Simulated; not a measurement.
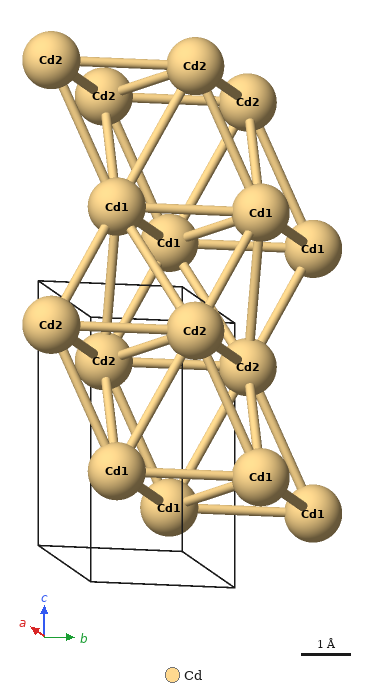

The starting point is a symmetric starting cell of Cd. Style: ball-and-stick. Shown: the cell of the calculation, repeated 2 × 2 × 2 with one cell outlined, from a free direction.

Theory: DFT PBE, scalar-relativistic, plane waves, PAW. Settings: plane-wave cutoff 420 eV; k-point mesh 18 × 18 × 8; occupations gaussian; smearing width 0.1 eV; no spin polarisation.

The variant: The cell is strained by −8.2 % along c and +0.8 % across it (volume −6.7 %), the atoms keeping their fractional coordinates. No relaxation follows. The starting cell wasn't computed here and needn't be at equilibrium, so the pressure needn't be due to the change alone.

Predict the response.

Answer. The pressure is 6.9 GPa (not all of it need come from the change, since the unchanged cell can be under pressure at this level too). The principal stresses (compression positive) are 7.5 GPa along c and 6.6 GPa across it. All forces vanish by symmetry. Among the bonded contacts that change: Cd–Cd 3.294 → 3.108 Å, Cd–Cd 2.979 → 3.003 Å. The space group stays P6_3/mmc (No. 194).

Drawn alike, the variant:

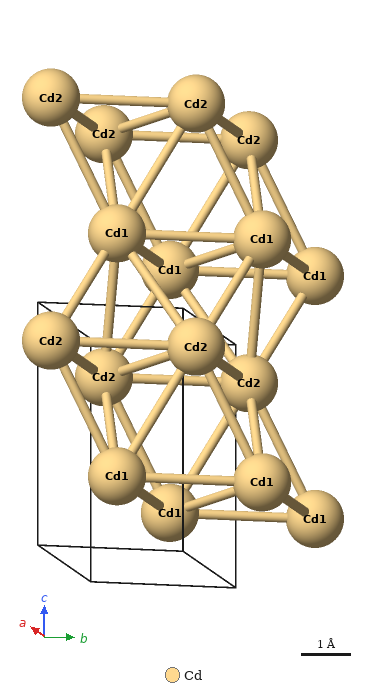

Cost: the PBE single point behind this (2 atoms in its input) took 8.8 s of wall time on one thread (processor not recorded). The program was a development build.
